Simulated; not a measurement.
Input of the run:

```yaml
crystal:
  lattice:
    - [0.0, 2.26, 2.26]
    - [2.26, 0.0, 2.26]
    - [2.26, 2.26, 0.0]
  atoms:
    - { symbol: Sc, position: [0.0, 0.0, 0.0] }
hamiltonian:
  xc: { exchange: rpw86, correlation: pbe }
  pseudopotentials: { kind: paw, partial_waves: polarizable }
kpoints:
  mp_grid: { grid: [10, 10, 10] }
scf:
  occupations: { method: fermi_dirac, width: 0.1 }
  n_extra_bands: 6
output:
  forces: true
  stress: true
  eigenvalues: true
  dos: { projected: true, de: 0.05, nscf_kmesh: { grid: [15, 15, 15] } }
  write_density: true
  write_potential: true
  elf: true
  volumetric_format: npy
```

System: fcc Sc, space group Fm-3m (No. 225), 1 atom in the primitive cell.

rPW86-PBE, built-in PAW polarizable, no spin polarisation, no spin-orbit coupling, 10×10×10 k mesh in the self-consistent step, 420 eV cutoff, Fermi-Dirac smearing of 0.1 eV.

What will the density of states look like?

It is a metal. The density of states at the Fermi level is about 1.8 per eV and cell (mean within 0.25 eV). By projected weight, the states within 0.3 eV of the Fermi level are Sc d almost alone. Over the range shown, the centre of the Sc d weight lies 1.8 eV above the Fermi level, and about 20 % of the shell is filled. The tallest peak in the window is at 4.0 eV; by projected weight it is Sc d almost alone.

The density of states comes from the program's own step for it, whose mesh and broadening can differ from those of the self-consistent step. The PAW data sets were made with another functional. With so many states at the Fermi level a magnetic or distorted state may lie lower. The cell is at 5 GPa in this functional. This isn't the form of Sc at room conditions, which is hcp.

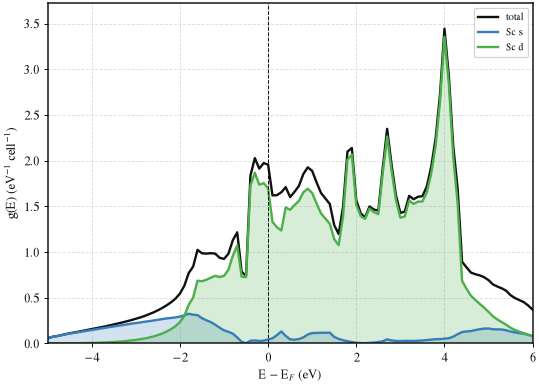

Density of states. Energies are counted from the Fermi level. The partial curves are projected on Löwdin-orthogonalised atomic shells.

The run behind this took 1.3 s of wall time on 2 threads of Arm Neoverse V1, with a peak memory of 0.3 GiB. Launch command: `dft run input.yaml --threads 2 --pin off --max-ram 5120MiB --backend cpu --events-out ev --progress --plain --runs-dir out`. The host was shared, so the time is rough. The program was a development build.
